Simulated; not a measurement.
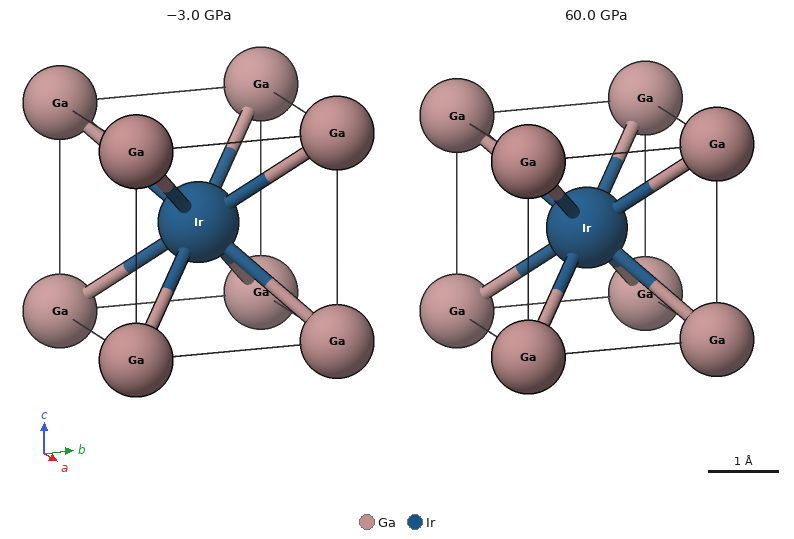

Crystalline GaIr (set up in Pm-3m), relaxed (cell and atoms) at several target pressures. The picture shows the first and the last member. The picture is a ball-and-stick view of the cell of the calculation, seen slightly off an axis.

Computed with an electronic-structure code: DFT PBE, scalar-relativistic, plane waves, PAW. Settings: plane-wave cutoff 420 eV; k-point mesh 14 × 14 × 14; occupations gaussian; smearing width 0.1 eV; no spin polarisation; cell and atoms relaxed; force threshold 0.008 eV/Å.

```
pressure (GPa)  volume (Å³/atom)  a (Å)
          −3.0            14.486  3.071
           0.0            14.276  3.056
           3.0            14.091  3.043
           8.0            13.802  3.022
          15.0                 ?      ?
          30.0            12.842  2.950
          60.0            11.951  2.881
```

Q: One row is withheld. What does the calculation give there?

A: Murnaghan's form V = V₀(1 + B′P/B₀)^(−1/B′), with V₀ = 14.276 Å³ from the row at zero pressure, fits the other rows with B₀ = 220 GPa and B′ = 4.52 (largest miss 0.008 Å³). At 15.0 GPa it gives 14.276 × (1 + 4.52 × 15.0/220)^(−1/4.52) = 13.452 Å³ per atom. The calculation gives 13.453 Å³/atom (a = 2.997 Å). The estimate is 0.001 Å³/atom too low. From the first member to the last: Ga–Ir 2.660 → 2.495 Å.

The whole series:

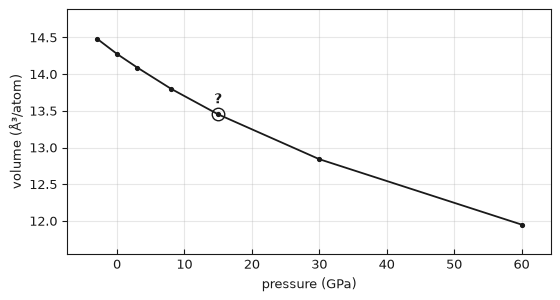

Timing: 7 of the runs behind this (inputs of 2 atoms) took 1.9 to 19 s of wall time each (median 18 s), on 1 to 4 threads of AMD EPYC 9R45 (Zen 5), where recorded. Among them: PBE cell relaxation, 1.9 s on 4 threads. Some hosts were shared, so the times are rough. The program was a development build.
